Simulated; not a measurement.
Sb

Input file:

```
crystal:
  lattice:
    - [3.7293032481, 0.0, 0.0]
    - [0.0, 3.7293032481, 0.0]
    - [-1.864651624, -1.864651624, 5.5939548721]
  atoms:
    - { symbol: Sb, position: [0.0, 0.0, 0.0] }
    - { symbol: Sb, position: [0.3333333333, 0.3333333333, 0.6666666667] }
    - { symbol: Sb, position: [0.6666666667, 0.6666666667, 0.3333333333] }
basis:
  ecutwfc: 420
kpoints:
  mp_grid: { grid: [12, 12, 12] }
hamiltonian:
  xc: pbesol
scf:
  occupations: { method: gaussian, width: 0.1 }
output:
  forces: true
  stress: true
  eigenvalues: true
  write_density: true
  write_potential: true
  elf: true
  volumetric_format: npy
relax:
  adjacent_minimum: "off"
  f_tol: 0.015
  max_steps: 60
  cell: { stress_tol: 0.15 }
```

Run with:

```sh
dft run input.yaml --threads 1 --pin off --max-ram 2560MiB --backend cpu --events-out ev --progress --plain --runs-dir out
```

The fields are those of the relaxed geometry.

Space group Im-3m; a cell that goes back to a database of computed crystals (as listed there, or changed since), not necessarily the ambient phase; computed without spin polarisation.

Level of theory: DFT PBEsol, scalar-relativistic, plane waves, PAW.

Q: What can the converged valence pseudo-density and electron localisation function tell about the bonding?

A: Sb–Sb (3.23 Å): the density is about 0.2 e/Å³ at the midpoint; the ELF is about 0.40 at the midpoint.

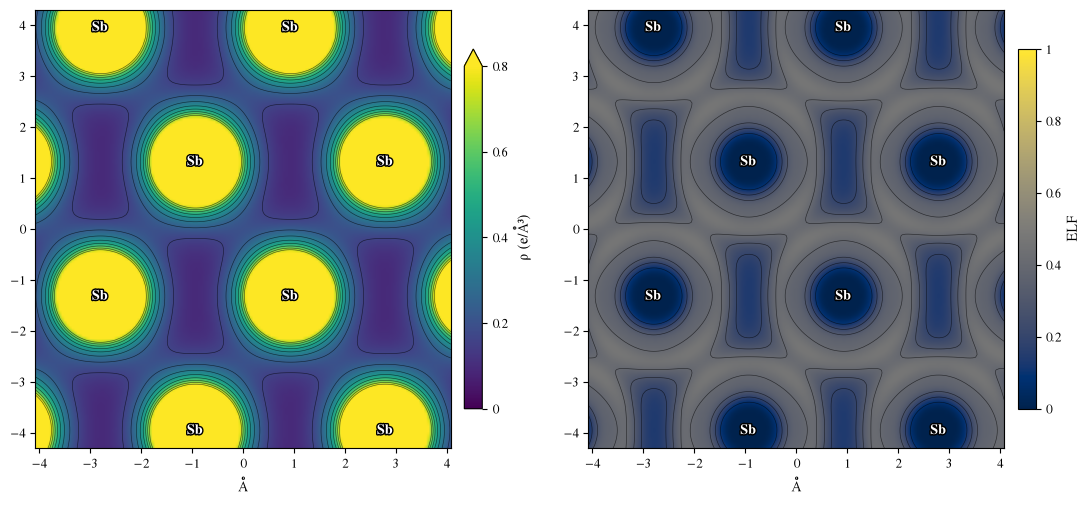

Computed valence pseudo-density and electron localisation function on the (011) plane of the calculation cell, in this order. 

Core electrons are frozen (PAW), and the valence fields are smoothed inside the atomic spheres.

The PBEsol cell relaxation behind this (3 atoms in its input) needed 34 s on one thread of Intel Xeon Platinum 8488C (Sapphire Rapids), with a peak memory of 0.59 GiB. The host was shared with other jobs. The program was a development build.
